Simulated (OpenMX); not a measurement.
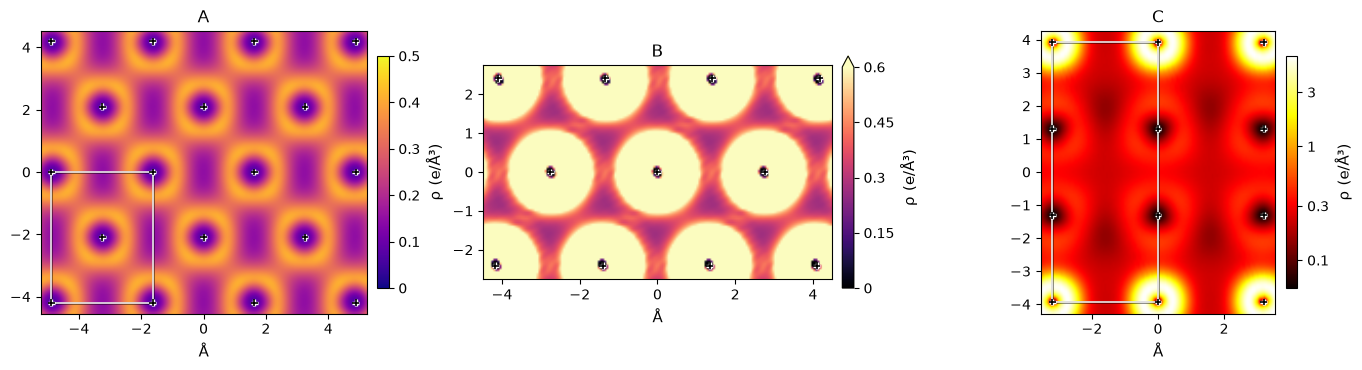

The valence charge density (pseudo) of 3 systems, each on a plane through atoms (crosses mark nuclei in the plane).

Computed with OpenMX, Kohn-Sham DFT of a periodic cell, PBE, OpenMX 2013 PBE set.

System 1: Pt, the (110) plane of the standardised cell. Space group P-1; changed on purpose from its base cell (cell strained at random at fixed volume); computed pressure about 13 GPa in this cell.

```yaml
crystal:
  lattice:
    - [-0.04315, -0.01047, 3.89953]
    - [0.01654, 3.88198, -0.01047]
    - [-1.97104, -0.00303, -1.92819]
  atoms:
    - { symbol: Pt, position: [0.00000, 0.50000, 0.50000] }
    - { symbol: Pt, position: [0.50000, 0.00000, 0.50000] }
```

System 2: Si, the (011) plane of the conventional cell. Space group I4/mmm; a cell that goes back to a database of computed crystals (as listed there, or changed since), not necessarily the ambient phase; computed pressure about 4 GPa in this cell.

```cif
data_structure
_symmetry_space_group_name_H-M 'P 1'
_symmetry_Int_Tables_number 1
_cell_length_a 3.2538
_cell_length_b 3.2538
_cell_length_c 2.6407
_cell_angle_alpha 90.000
_cell_angle_beta 90.000
_cell_angle_gamma 90.000
_cell_volume 27.96
loop_
_atom_site_label
_atom_site_type_symbol
_atom_site_fract_x
_atom_site_fract_y
_atom_site_fract_z
_atom_site_occupancy
Si1 Si 0.00000 0.00000 0.00000 1
Si2 Si 0.50000 0.50000 0.50000 1
```

System 3: Si2Mo, the (010) plane of the conventional cell. Space group I4/mmm; computed pressure about 3 GPa in this cell.

Match each panel to its system.

Panel A is system 2, Si: the plane holds Si. Si–Si (2.65 Å): ρ is about 0.32 e/Å³ halfway. Panel B is system 1, Pt: the plane holds Pt. Pt–Pt (2.76 Å): the density is about 0.38 e/Å³ at the midpoint. Panel C is system 3, Si2Mo: the plane holds Mo and Si. Si–Mo (2.62 Å): the density is about 0.39 e/Å³ at the midpoint.

Wall times: PBE single point (2 runs), 24 s to 2 min each; PBE band structure (3 atoms), 6.6 min. They ran on one thread of Arm Neoverse V1 or Arm Neoverse V2. Launch command of the longest: `openmx Si2Mo.dat -nt 1 > Si2Mo.std`. Each time covers all that its run computed. The hosts were shared with other jobs, which can slow a run.
